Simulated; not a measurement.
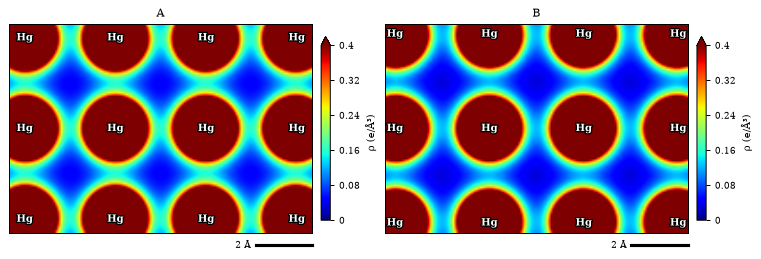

Hg. The valence charge density (pseudo) of two cells that differ in size, on the (101) plane of each (indices in the axes of the calculation cell), at one length scale and on one colour scale: B has 26.4 Å³ an atom and A 23.4.

The calculation used an electronic-structure code, DFT PBE+D3(BJ), scalar-relativistic, plane waves, PAW.

**What does the compression do to the bonding and the properties?**

From the larger cell to the smaller, the shortest Hg–Hg contact goes from 3.34 to 3.21 Å, and the density at its midpoint from 0.12 to 0.16 e/Å³; the pressure goes from −0.9 to 1.7 GPa.

Of two timed runs behind this (PBE+D3(BJ) single point), the shorter took 3 s of wall time and the longer 3.1 s, on one thread of Arm Neoverse V1. The hosts were shared, so the times are rough. The program was a development build.
